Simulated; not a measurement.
Structure data:

```cif
data_structure
_symmetry_space_group_name_H-M 'P 1'
_symmetry_Int_Tables_number 1
_cell_length_a 3.7496
_cell_length_b 3.0229
_cell_length_c 3.7496
_cell_angle_alpha 90.000
_cell_angle_beta 90.000
_cell_angle_gamma 90.000
_cell_volume 42.50
loop_
_atom_site_label
_atom_site_type_symbol
_atom_site_fract_x
_atom_site_fract_y
_atom_site_fract_z
_atom_site_occupancy
Ca1 Ca 0.00000 0.00000 0.00000 1
F1 F 0.87999 0.50000 0.37999 1
F2 F 0.50000 0.50000 0.00000 1
```

Interpret the file: composition, symmetry and coordination.

Composition: CaF2. Space group Pm (No. 6), lattice primitive monoclinic. The cell has 3 atoms, namely 1 Ca, 2 F. Counting contacts within bonding distance, the coordination numbers are Ca 8 and F 4.

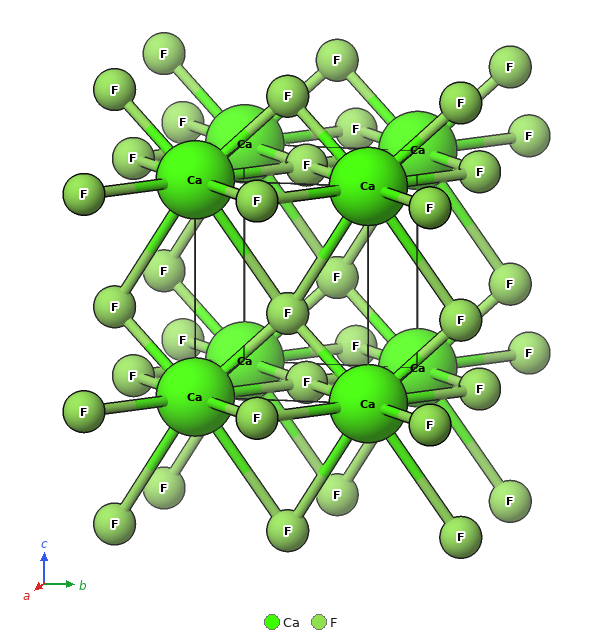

An orthographic ball-and-stick view of the structure, slightly off an axis. The lines enclose the conventional unit cell; boundary atoms appear with their images. Outside the box, the atoms bonded to those within are drawn.

The cell started as a structure listed in the Materials Project. The cell was then strained or its atoms displaced on purpose. It went into a calculation with the program.

At this level of theory the cell isn't at rest (compressed, at 7 GPa and force components up to 3.7 eV/Å), so its distances can differ from those at equilibrium, the more so the softer the solid.

The r2SCAN single point behind this (3 atoms in its input) took 18 s (wall time) on one thread of Arm Neoverse V2, with a peak memory of 0.44 GiB. Launch command: `dft run input.yaml --threads 1 --pin off --max-ram 2560MiB --backend cpu --events-out ev --progress --plain --runs-dir out`. The host was shared, so the time is rough. The program was a development build.
